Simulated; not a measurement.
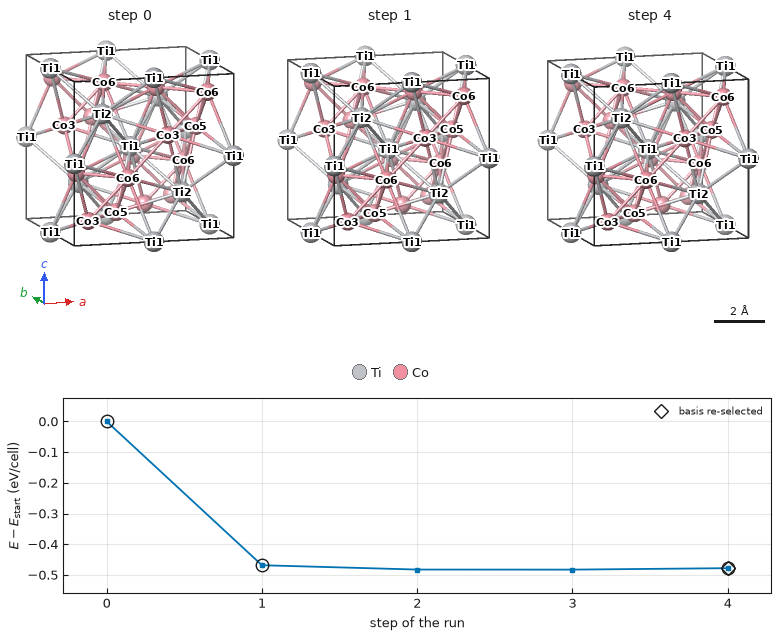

Frames of a relaxation of solid TiCo2 (set up in Fd-3m) (coarse preliminary run), marked on the history of the run. Style: ball-and-stick. Shown: the conventional cell (4 times the calculation's cell), slightly off an axis. Lengths and directions refer to the drawn axes.

These are results of DFT LDA, scalar-relativistic, plane waves, PAW, not measurements. Set-up: plane-wave cutoff 420 eV; k-point mesh 6 × 6 × 6; occupations gaussian; smearing width 0.1 eV; collinear spin; cell and atoms relaxed; force threshold 0.05 eV/Å; at most 80 steps.

Question: What happens along the run?

Answer: After 3 accepted moves (4 points after the start) the energy has fallen by 0.478 eV per cell of the calculation. All forces vanish by symmetry, so only the cell relaxes. Pressure: −19.80 GPa at the start and −0.14 GPa at the end. At 1 point the geometry stayed and the basis and grid were re-selected for the new cell (energy shift of 4.7 meV per cell of the calculation at most each time). No atom moves by more than 0.005 Å relative to the cell. The drawn cell changes as follows: a = b = c 6.704 → 6.489 Å (−3.2 %); the volume changes by −9.3 %. Near-neighbour distances that change, for instance: Ti–Ti 2.903 → 2.810 Å, Co–Ti 2.779 → 2.690 Å, Co–Co 2.370 → 2.294 Å. The space group stays Fd-3m (No. 227). The program noted that the starting moments weren't kept. Energy changes below include the shifts from bases selected anew. From step 0 to 1: volume −7.9 %, energy −0.468 eV per cell of the calculation. From step 1 to 4: volume −1.6 %, energy −9.6 meV per cell of the calculation.

```
step  E − E(0), meV/atom  pressure, GPa  volume, Å³/atom                      note
   0                0.00         -19.80           12.554                          
   1              -78.06          -3.80           11.562                          
   2              -80.42           0.72           11.349                          
   3              -80.45          -0.02           11.382                          
   4              -79.66          -0.14           11.382  same geometry, new basis
```

Run time: a run of the LDA cell relaxation behind this (6 atoms in its input) took 33 s of wall time on 2 threads of virtual AMD Turin (Zen 5), with a peak memory of 0.51 GiB. The command was `dft run input.yaml --threads 2 --pin off --max-ram 6144MiB --backend cpu --events-out ev --progress --plain --runs-dir out`. The host was shared, so the time is rough. The program was a development build.
